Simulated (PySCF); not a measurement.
## Density-of-states run, with input and output: LaP (part 1 of 2)

- system: LaP (Fm-3m, 2 atoms in the cell)
- method: Kohn-Sham DFT of a periodic cell in Gaussian orbitals, PBEsol, DZVP-MOLOPT-SR/GTH-PBE, no spin polarisation (PySCF 2.14.0)

The structure derives from an entry of the Crystallography Open Database.

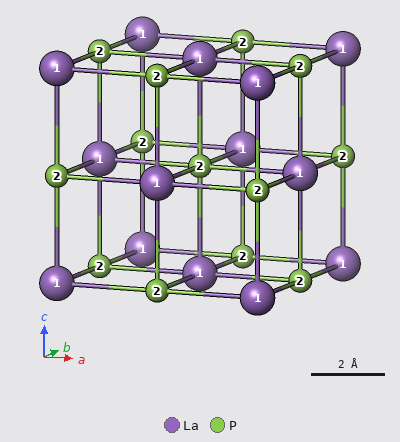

Fig. 1: The structure (ball-and-stick view of the cell 4 times as large as that of the calculation, set on its symmetry axes, seen slightly off an axis; atoms are numbered from 1 in the order of the input). An atom can appear more than once, as a periodic image.

**Input file**
```python
import json
import numpy as np
from pyscf.pbc import gto, scf, dft, df

cell = gto.Cell()
cell.basis = {'La': 'DZVP-MOLOPT-SR-GTH-q11', 'P': 'DZVP-MOLOPT-SR-GTH-q5'}
cell.pseudo = {'La': 'GTH-PBE-q11', 'P': 'GTH-PBE-q5'}
cell.fromfile('LaP.xyz')
cell.ke_cutoff = 78  # hartree
cell.exp_to_discard = 0.02
cell.precision = 1e-08
cell.space_group_symmetry = True
cell.symmorphic = False
cell.max_memory = 5880  # MB
cell.verbose = 4
cell.build()

res = {}
kpts = cell.make_kpts([8, 8, 8], space_group_symmetry=True, time_reversal_symmetry=True)
cell.space_group_symmetry = False  # the mesh holds the operations; no search on the supercells of the integral code
mf = dft.KRKS(cell, kpts, xc='pbesol')
mf = mf.multigrid_numint()
mf = mf.smearing(sigma=0.00183747, method='fermi')  # hartree
mf.conv_tol = 1e-07
mf.max_cycle = 60

mf.kernel()
res.update(converged=bool(mf.converged), e_tot=mf.e_tot, nelec=cell.nelectron, nao=cell.nao, mesh=list(map(int, cell.mesh)), a=cell.lattice_vectors().tolist(), coords=cell.atom_coords().tolist(),
           mo_energy=[np.real(x).tolist() for x in mf.mo_energy], mo_occ=[np.real(x).tolist() for x in mf.mo_occ])
res.update(e_free=mf.e_free, e_zero=mf.e_zero)
res.update(kpts=kpts.kpts_scaled_ibz.tolist(), weights=kpts.weights_ibz.tolist())
res['parts'] = {k: float(np.real(v)) for k, v in mf.scf_summary.items() if np.isscalar(v)}
json.dump(res, open('results.json', 'w'))
if not mf.converged:
    raise SystemExit('SCF not converged')

print('levels (eV)')
for i, kp in enumerate(res['kpts'][:40]):
    print('k %7.4f %7.4f %7.4f  ' % tuple(kp), ' '.join('%.3f' % (x * 27.211386) for x in res['mo_energy'][i][:13]))

mf = mf.to_khf()  # unfold to the whole mesh
kpts = mf.kpts
# Mulliken populations
dm, s = np.asarray(mf.make_rdm1()), np.asarray(mf.get_ovlp())
sites = cell.aoslice_by_atom()[:, 2:]
tot = np.einsum('kij,kji->i', dm, s).real / len(kpts)
res['mulliken'] = [cell.atom_charge(i) - tot[a0:a1].sum() for i, (a0, a1) in enumerate(sites)]
print('Mulliken charges', np.round(res['mulliken'], 5))

# density of states, Gaussians of 0.15 eV
e = np.asarray(mf.mo_energy).real.reshape(1, -1) * 27.211386
ef = mf.get_fermi()
ef = np.max(ef) * 27.211386
x = np.arange(-15, 10.01, 0.1) + round(ef, 1)
dos = np.exp(-((x[:, None, None] - e) / 0.15) ** 2 / 2).sum(-1).T / (0.15 * np.sqrt(2 * np.pi) * len(kpts)) * 2
res.update(dos_e=x.tolist(), dos=dos.tolist())
for a, b in zip(x[::5], dos.T[::5]):
    print('%8.2f' % a, ' '.join('%9.4f' % y for y in b))

# density on a uniform mesh
grids = dft.gen_grid.UniformGrids(cell)
grids.mesh = [23, 23, 23]
grids.build()
ni = dft.numint.KNumInt()
rho = [ni.get_rho(cell, x, grids, kpts) for x in [dm]]
np.save('rho.npy', np.reshape(rho, (-1, *grids.mesh)))
res['done'] = True
json.dump(res, open('results.json', 'w'))
```

**File LaP.xyz**
```
2
Lattice="0.0000000000 3.0125000000 3.0125000000 3.0125000000 0.0000000000 3.0125000000 3.0125000000 3.0125000000 0.0000000000" Properties=species:S:1:pos:R:3 pbc="T T T"
La     0.0000000000      0.0000000000      0.0000000000
P      3.0125000000      3.0125000000      3.0125000000
```

Run on 4 threads of AMD EPYC (Zen 3), 32 GiB of memory available, shared host.

Command:
```bash
OMP_NUM_THREADS=4 python -u run.py > log
```

**The program's output**
```
Discarded 0 diffused primitive functions, 0 contracted functions
time reversal: False
k-points in IBZ                         weights
  0:  0.000000,  0.000000,  0.000000    1/512
  1:  0.500000,  0.500000,  0.000000    3/512
  2:  0.500000,  0.500000,  0.500000    4/512
  3:  0.625000,  0.625000,  0.000000    6/512
  4:  0.625000,  0.625000,  0.625000    8/512
  5:  0.750000,  0.375000,  0.375000    12/512
  6:  0.750000,  0.500000,  0.250000    6/512
  7:  0.750000,  0.750000,  0.000000    6/512
  8:  0.750000,  0.750000,  0.250000    24/512
  9:  0.750000,  0.750000,  0.375000    24/512
 10:  0.750000,  0.750000,  0.500000    12/512
 11:  0.750000,  0.750000,  0.750000    8/512
 12:  0.875000,  0.500000,  0.375000    12/512
 13:  0.875000,  0.500000,  0.500000    24/512
 14:  0.875000,  0.625000,  0.250000    24/512
 15:  0.875000,  0.625000,  0.375000    48/512
 16:  0.875000,  0.625000,  0.500000    24/512
 17:  0.875000,  0.625000,  0.625000    24/512
 18:  0.875000,  0.750000,  0.375000    24/512
 19:  0.875000,  0.750000,  0.500000    48/512
 20:  0.875000,  0.750000,  0.625000    24/512
 21:  0.875000,  0.875000,  0.000000    6/512
 22:  0.875000,  0.875000,  0.125000    24/512
 23:  0.875000,  0.875000,  0.250000    24/512
 24:  0.875000,  0.875000,  0.375000    24/512
 25:  0.875000,  0.875000,  0.500000    24/512
 26:  0.875000,  0.875000,  0.625000    24/512
 27:  0.875000,  0.875000,  0.750000    12/512
 28:  0.875000,  0.875000,  0.875000    8/512

******** <class 'pyscf.pbc.scf.smearing.SmearingKsymAdaptedKRKS'> ********
method = SmearingKsymAdaptedKRKS
initial guess = minao
damping factor = 0
level_shift factor = 0
DIIS = <class 'pyscf.scf.diis.CDIIS'>
diis_start_cycle = 1
diis_space = 8
diis_damp = 0
SCF conv_tol = 1e-07
SCF conv_tol_grad = None
SCF max_cycles = 60
direct_scf = True
direct_scf_tol = 1e-13

******** PBC SCF flags ********
N kpts (BZ) = 512
N kpts (IBZ) = 29
Exchange divergence treatment (exxdiv) = ewald
    madelung (= occupied orbital energy shift) = 0.0503361934612538
    Total energy shift due to Ewald probe charge = -1/2 * Nelec*madelung = -0.40268954769
DF object = <pyscf.pbc.df.fft.FFTDF object>
XC functionals = pbesol
small_rho_cutoff = 0
Uniform grid, mesh = [35 35 35]
Set gradient conv threshold to 0.000316228
nelec by numeric integration = 15.999999999999995
init E= -35.3834343521418
    sigma = 0.00183747  Optimized mu = -0.241454880734  entropy = 0.86115081774
nelec by numeric integration = 15.999999999931036
    Total E(T) = -24.766867514703  Free energy = -24.768449853496  E0 = -24.7676586840995
cycle= 1 E= -24.766867514703  delta_E= 10.6  |g|= 19.1  |ddm|= 52.7
    sigma = 0.00183747  Optimized mu = 0.258921987636  entropy = 1.13794328229
nelec by numeric integration = 15.999999999999956
    Total E(T) = -14.4561250174647  Free energy = -14.4582159541076  E0 = -14.4571704857861
cycle= 2 E= -14.4561250174647  delta_E= 10.3  |g|= 32.9  |ddm|= 64.2
    sigma = 0.00183747  Optimized mu = 0.488903122303  entropy = 0.35706687236
nelec by numeric integration = 16.000000000001748
    Total E(T) = -35.3064015166946  Free energy = -35.3070576163606  E0 = -35.3067295665276
cycle= 3 E= -35.3064015166946  delta_E= -20.9  |g|= 15.8  |ddm|= 67.6
    sigma = 0.00183747  Optimized mu = 0.345318861446  entropy = 1.08794075385e-07
nelec by numeric integration = 15.999999999999389
    Total E(T) = -37.3721488581681  Free energy = -37.372148858368  E0 = -37.3721488582681
cycle= 4 E= -37.3721488581681  delta_E= -2.07  |g|= 10.2  |ddm|= 38.6
    sigma = 0.00183747  Optimized mu = 0.354534023069  entropy = 0.00208402574202
nelec by numeric integration = 15.99999999999856
    Total E(T) = -37.9146923392019  Free energy = -37.9146961685367  E0 = -37.9146942538693
cycle= 5 E= -37.9146923392019  delta_E= -0.543  |g|= 6.96  |ddm|= 7.83
    sigma = 0.00183747  Optimized mu = 0.335714061177  entropy = 0.00365467134155
nelec by numeric integration = 15.999999999998156
    Total E(T) = -38.231976799278  Free energy = -38.231983514627  E0 = -38.2319801569525
cycle= 6 E= -38.231976799278  delta_E= -0.317  |g|= 2.71  |ddm|= 13.4
    sigma = 0.00183747  Optimized mu = 0.345312773173  entropy = 0.0632112465688
nelec by numeric integration = 16.000000000000163
    Total E(T) = -38.3043916427872  Free energy = -38.3045077915564  E0 = -38.3044497171718
cycle= 7 E= -38.3043916427872  delta_E= -0.0724  |g|= 0.67  |ddm|= 8.71
    sigma = 0.00183747  Optimized mu = 0.33581303395  entropy = 0.0603681471672
nelec by numeric integration = 15.999999999998282
    Total E(T) = -38.3116217196492  Free energy = -38.3117326443086  E0 = -38.3116771819789
cycle= 8 E= -38.3116217196492  delta_E= -0.00723  |g|= 0.167  |ddm|= 1.86
    sigma = 0.00183747  Optimized mu = 0.336663754001  entropy = 0.061511430164
nelec by numeric integration = 15.999999999998415
    Total E(T) = -38.3120347623402  Free energy = -38.3121477877478  E0 = -38.312091275044
cycle= 9 E= -38.3120347623402  delta_E= -0.000413  |g|= 0.00606  |ddm|= 0.444
    sigma = 0.00183747  Optimized mu = 0.336658513939  entropy = 0.0614741883235
nelec by numeric integration = 15.999999999998424
    Total E(T) = -38.3120353188658  Free energy = -38.3121482758426  E0 = -38.3120917973542
cycle= 10 E= -38.3120353188658  delta_E= -5.57e-07  |g|= 3.27e-05  |ddm|= 0.0162
    sigma = 0.00183747  Optimized mu = 0.336658715477  entropy = 0.0614744187592
nelec by numeric integration = 15.99999999999843
    Total E(T) = -38.3120353184571  Free energy = -38.3121482758574  E0 = -38.3120917971572
cycle= 11 E= -38.3120353184571  delta_E= 4.09e-10  |g|= 1.9e-07  |ddm|= 8.62e-05
    sigma = 0.00183747  Optimized mu = 0.336658706682  entropy = 0.0614744247992
```

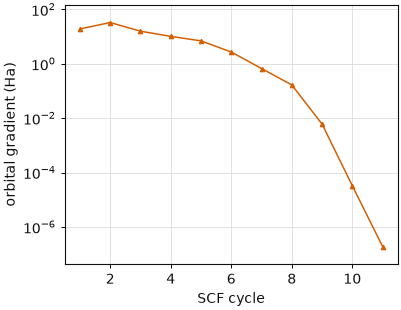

Fig. 2: Convergence of the self-consistent field: orbital gradient against the SCF cycle. The residual falls almost steadily, with no more than small rises.

```
nelec by numeric integration = 15.999999999998414
    Total E(T) = -38.312035318446  Free energy = -38.3121482758574  E0 = -38.3120917971517
Extra cycle  E= -38.312035318446  delta_E= 1.11e-11  |g|= 3.67e-07  |ddm|= 1.52e-06
converged SCF energy = -38.312035318446
levels (eV)
k  0.0000  0.0000  0.0000   -23.521 -6.276 -6.276 -6.276 -0.075 9.394 9.394 9.394 10.803 10.803 10.803 11.655 11.655
k  0.5000  0.5000  0.0000   -23.461 -6.786 -6.478 -6.478 0.312 8.178 8.879 9.082 9.082 12.891 14.661 14.661 14.799
k  0.5000  0.5000  0.5000   -23.475 -6.969 -6.330 -6.330 1.458 5.968 7.388 7.388 12.866 13.675 13.675 14.010 14.242
k  0.6250  0.6250  0.0000   -23.470 -6.741 -6.449 -6.449 0.456 7.541 9.002 9.002 9.072 12.636 14.059 14.269 14.269
k  0.6250  0.6250  0.6250   -23.482 -6.879 -6.322 -6.322 1.208 6.356 7.566 7.566 12.071 12.780 12.780 14.876 14.876
k  0.7500  0.3750  0.3750   -23.462 -6.701 -6.650 -6.426 0.695 7.457 8.076 8.187 10.584 13.638 13.658 14.326 14.478
k  0.7500  0.5000  0.2500   -23.461 -6.635 -6.635 -6.533 0.723 7.410 8.079 8.079 11.841 11.841 14.067 14.201 14.678
k  0.7500  0.7500  0.0000   -23.491 -6.594 -6.378 -6.378 0.538 7.079 8.933 8.933 9.618 12.162 13.025 13.025 13.255
k  0.7500  0.7500  0.2500   -23.468 -6.803 -6.495 -6.405 0.853 7.052 7.856 8.096 10.689 13.867 13.938 14.179 14.404
k  0.7500  0.7500  0.3750   -23.467 -6.807 -6.551 -6.374 1.019 6.719 7.707 7.938 11.890 12.939 13.053 14.164 15.163
k  0.7500  0.7500  0.5000   -23.475 -6.775 -6.509 -6.331 1.043 6.578 7.561 8.120 12.242 12.298 13.111 13.544 14.370
k  0.7500  0.7500  0.7500   -23.498 -6.647 -6.303 -6.303 0.656 7.337 8.083 8.083 11.353 11.771 11.771 13.776 13.776
k  0.8750  0.5000  0.3750   -23.461 -6.742 -6.524 -6.505 0.508 8.120 8.139 8.299 10.191 13.527 13.567 14.669 14.705
k  0.8750  0.5000  0.5000   -23.463 -6.762 -6.515 -6.457 0.466 7.902 8.312 8.742 9.679 13.336 14.255 14.301 14.775
k  0.8750  0.6250  0.2500   -23.465 -6.740 -6.598 -6.417 0.892 6.976 7.825 8.066 11.939 12.138 13.785 13.878 15.012
k  0.8750  0.6250  0.3750   -23.463 -6.733 -6.582 -6.457 0.756 7.326 7.993 8.100 11.019 12.804 14.108 14.364 14.553
k  0.8750  0.6250  0.5000   -23.468 -6.750 -6.493 -6.440 0.660 7.370 8.183 8.325 10.272 13.231 13.853 14.147 14.572
k  0.8750  0.6250  0.6250   -23.478 -6.717 -6.422 -6.406 0.665 7.081 8.350 8.620 9.906 12.891 13.628 13.808 14.065
k  0.8750  0.7500  0.3750   -23.468 -6.849 -6.486 -6.386 1.069 6.641 7.724 7.780 12.031 12.409 14.058 14.259 14.792
k  0.8750  0.7500  0.5000   -23.473 -6.800 -6.473 -6.367 0.981 6.722 7.691 8.068 11.223 13.210 13.611 13.795 14.368
k  0.8750  0.7500  0.6250   -23.486 -6.684 -6.416 -6.335 0.759 6.920 8.044 8.435 10.618 12.686 12.755 13.279 14.317
k  0.8750  0.8750  0.0000   -23.512 -6.386 -6.306 -6.306 0.182 8.048 9.116 9.116 10.366 11.573 11.573 11.791 12.553
k  0.8750  0.8750  0.1250   -23.499 -6.570 -6.335 -6.322 0.526 7.298 8.460 8.629 10.447 12.103 12.145 12.775 13.463
```
